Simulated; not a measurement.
Structure data:

```xyz
10
Lattice="4.5799 0.0000 0.0000 0.0000 5.3168 0.0000 0.0000 0.0000 3.0561" Properties=species:S:1:pos:R:3 pbc="T T T"
Fe    0.0000    0.0000    0.0000
Fe    2.2899    2.6584    1.5280
B     1.1383    1.6698    0.0000
B     3.4416    3.6470    0.0000
B     3.4282    0.9886    1.5280
B     1.1517    4.3282    1.5280
B     1.5441    0.6848    1.5280
B     3.0358    4.6320    1.5280
B     3.8341    1.9736    0.0000
B     0.7458    3.3432    0.0000
```

> Describe what this structure looks like.

The compound is FeB4. Its lattice is primitive orthorhombic, its space group Pnnm (No. 58). Counting shared atoms by their share gives 2 Fe, 8 B, or 10 atoms. Numbers of contacts at bonding distance: Fe 12 and B 7.

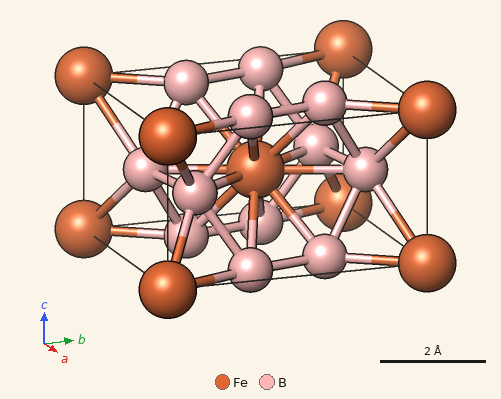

Crystal structure, ball-and-stick style, seen slightly off an axis. Thin lines show the conventional unit cell, with boundary atoms drawn in all their periodic places.

Starting structure: a structure based on an entry of the Crystallography Open Database. It was relaxed at fixed volume with DFT PBEsol, scalar-relativistic, plane waves, PAW.

At this level of theory the run's own cell isn't at rest (stretched, at -15 GPa), so its distances can differ from those at equilibrium, the more so the softer the solid.

Timing: a run of the PBEsol fixed-volume relaxation behind this (10 atoms in its input) took 67 s of wall time on 2 threads of Arm Neoverse V2, with a peak memory of 0.64 GiB. Command: `dft run input.yaml --threads 2 --pin off --max-ram 5120MiB --backend cpu --events-out ev --progress --plain --runs-dir out`. The host was shared, and the program was a development build.
